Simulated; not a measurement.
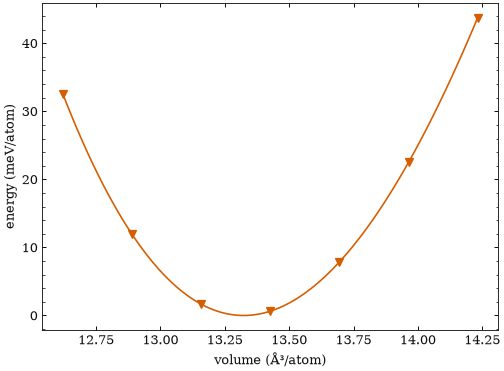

The plot gives the computed energy against volume for AlIr, space group Pm-3m (No. 221).

Structure:
```cif
data_structure
_symmetry_space_group_name_H-M 'P 1'
_symmetry_Int_Tables_number 1
_cell_length_a 2.9946
_cell_length_b 2.9946
_cell_length_c 2.9946
_cell_angle_alpha 90.000
_cell_angle_beta 90.000
_cell_angle_gamma 90.000
_cell_volume 26.85
loop_
_atom_site_label
_atom_site_type_symbol
_atom_site_fract_x
_atom_site_fract_y
_atom_site_fract_z
_atom_site_occupancy
Ir1 Ir 0.50000 0.50000 0.50000 1
Al1 Al 0.00000 0.00000 0.00000 1
```

Method: plane-wave DFT, no spin polarisation; energies at scaled volumes of the given cell, shape and fractions fixed, counted from the fit's minimum, third-order Birch-Murnaghan fit. Level: HSE06.

```tsv
setting	value
k mesh	6×6×6
occupations	Fermi–Dirac
smearing width	0.05 eV
potentials	built-in PAW
wave cutoff	420 eV
density cutoff	1680 eV
```

From this curve and the settings, what does the calculation give for the pressure at the same points?

The pressure falls from 15.61 GPa at volume 12.62 Å³/atom to −14.51 GPa at 14.23 Å³/atom, and changes sign near 13.33 Å³/atom.

```json
{"volume (Å³/atom)": "12.62", "pressure (GPa)": "15.61"}
{"volume (Å³/atom)": "12.89", "pressure (GPa)": "9.10"}
{"volume (Å³/atom)": "13.16", "pressure (GPa)": "3.28"}
{"volume (Å³/atom)": "13.43", "pressure (GPa)": "-1.94"}
{"volume (Å³/atom)": "13.70", "pressure (GPa)": "-6.60"}
{"volume (Å³/atom)": "13.96", "pressure (GPa)": "-10.78"}
{"volume (Å³/atom)": "14.23", "pressure (GPa)": "-14.51"}
```

Limits of the calculation: coarse k mesh.

Cost: a run of the HSE06 equation of state behind this (2 atoms in its input) took 1.8 min (wall time) on 2 threads of AMD EPYC 7R13 (Zen 3). The host was shared, and the program was a development build.
